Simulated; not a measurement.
## Electronic structure of Ir in real space

Input file:

```
crystal:
  lattice:
    - [12.23845525, 0.0, 0.0]
    - [0.0, 2.23343126, 0.0]
    - [0.0, 0.0, 7.1930008]
  atoms:
    - { symbol: Ir, position: [0.25, 0.0, 0.1639884], spin: 1.0 }
    - { symbol: Ir, position: [0.75, 0.0, 0.8360116], spin: 1.0 }
basis:
  ecutwfc: 500
kpoints:
  mp_grid: { grid: [4, 18, 6] }
hamiltonian:
  xc: r2scan
scf:
  occupations: { method: gaussian, width: 0.1 }
  lower_state_search: "off"
output:
  forces: true
  stress: true
  eigenvalues: true
  populations: true
  write_density: true
  write_potential: true
  elf: true
  volumetric_format: npy
magnetization:
  spin_polarized: true
```

Command:

```sh
dft run input.yaml --threads 1 --pin off --max-ram 2560MiB --backend cpu --events-out ev --progress --plain --runs-dir out
```

Below, planes, directions and counts refer to the conventional cell (a = 12.24 Å, b = 2.23 Å, c = 7.19 Å, α = 90.00°, β = 90.00°, γ = 90.00°).

Space group Pmma; a cell that goes back to a database of computed crystals (as listed there, or changed since), not necessarily the ambient phase; spin-polarised.

Computed with DFT r2SCAN, scalar-relativistic, plane waves, PAW.

The density is the valence pseudo-density of a PAW calculation; it isn't the true density close to the nuclei.

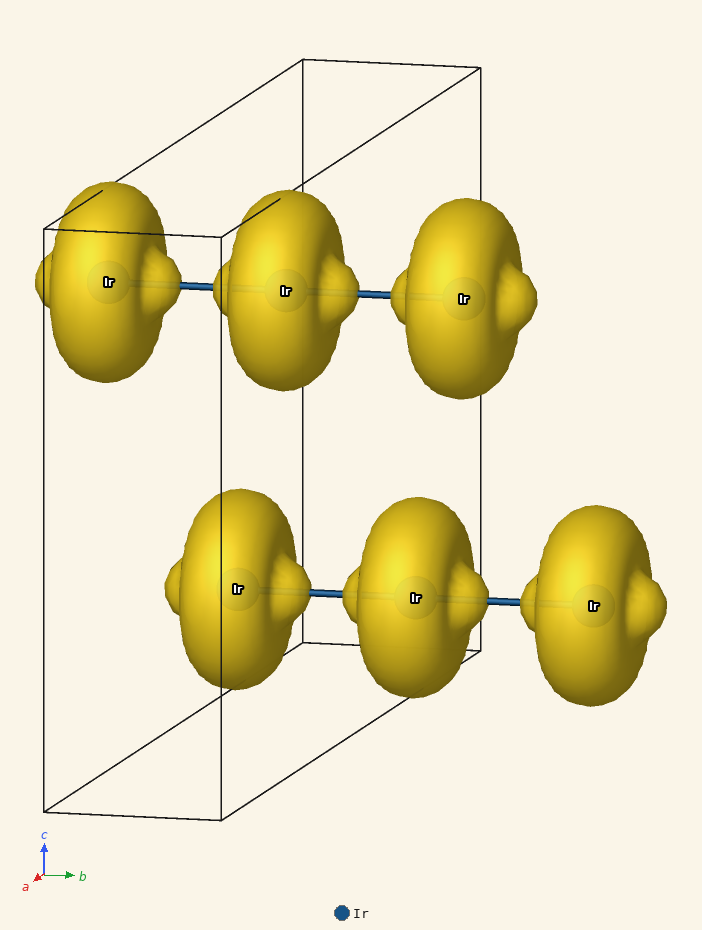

Figure 1. Isosurface of the spin density (up minus down) at +0.05 e/Å³ (yellow), seen slightly off an axis. Sticks mark near contacts.

Question: Describe the spin distribution.

Answer: The largest spin moments sit on Ir: +0.5 μB (×2) in one cell of 2 atoms: parallel main moments (a ferromagnetic arrangement) in this solution. The cell of the calculation (2 atoms) carries 1.5 μB of net spin moment.

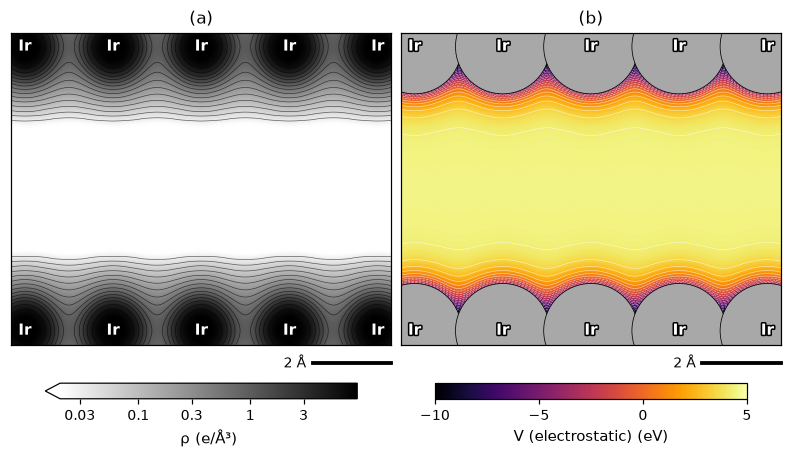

Figure 2. (a) valence charge density (pseudo); (b) electrostatic potential (local pseudopotential plus Hartree) felt by an electron on the (100) plane of the conventional cell. Grey discs cover the atomic cores in the potential map.

Question: Interpret the plot.

Answer:
- The section cuts through Ir sites.
- Ir–Ir (2.23 Å): ρ is about 1 e/Å³ halfway.
- The density dies away to nearly zero in the voids.
- Outside the cores the potential energy rises away from the atoms and is highest about 3.7 Å from the nearest atoms; its zero is arbitrary.

Question: Metal or insulator at this level of theory?

Answer: It is metallic or semimetallic at this level of theory: no gap opens.

Time and hardware: the r2SCAN single point behind this (2 atoms in its input) took 3.3 min of wall time on one thread of Intel Xeon at 2.7 GHz, with a peak memory of 1.4 GiB. The host was shared, so the time is rough. The program was a development build.
